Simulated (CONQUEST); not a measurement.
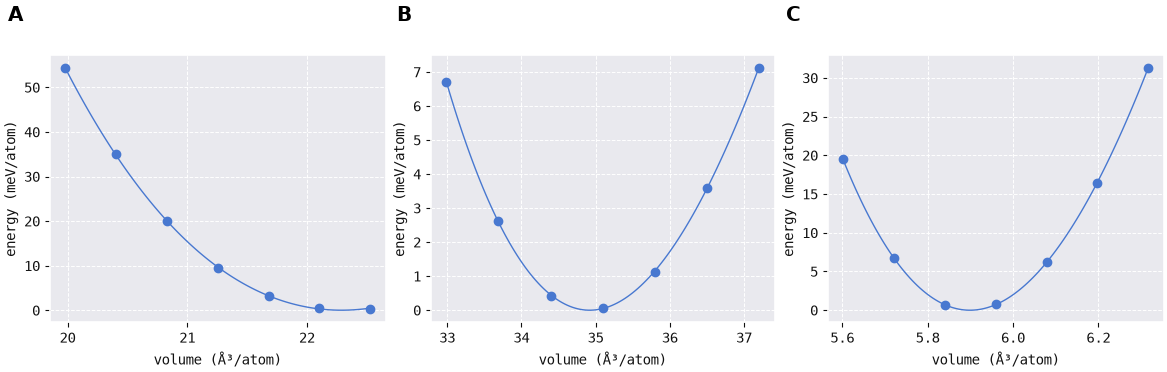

Each panel shows the energy against volume for one of these solids: BN, F-43m (No. 216); BeTe, F-43m (No. 216); RbCl, Fm-3m (No. 225).

Computed with CONQUEST 1.3: DFT in numerical atomic orbitals with pseudopotentials, no spin polarisation; energies at scaled volumes of the given cell, shape and fractions fixed, counted from the fit's minimum, third-order Birch-Murnaghan fit. Level: PBEsol.

Which panel belongs to which solid?

A is BeTe (energy from 0.39 meV/atom to 54.41 meV/atom, V0 22.29 Å³/atom, B0 59.2 GPa); B is RbCl (energy from 0.07 meV/atom to 7.12 meV/atom, V0 34.92 Å³/atom, B0 17.7 GPa); C is BN (energy from 0.70 meV/atom to 31.33 meV/atom, V0 5.899 Å³/atom, B0 381 GPa).

Run times: 3 timed runs behind this (PBEsol equation of state) needed 6.2 to 21 min of wall time each, on one thread of various AMD EPYC and Intel Xeon processors. The hosts were shared with other jobs, which can slow a run.
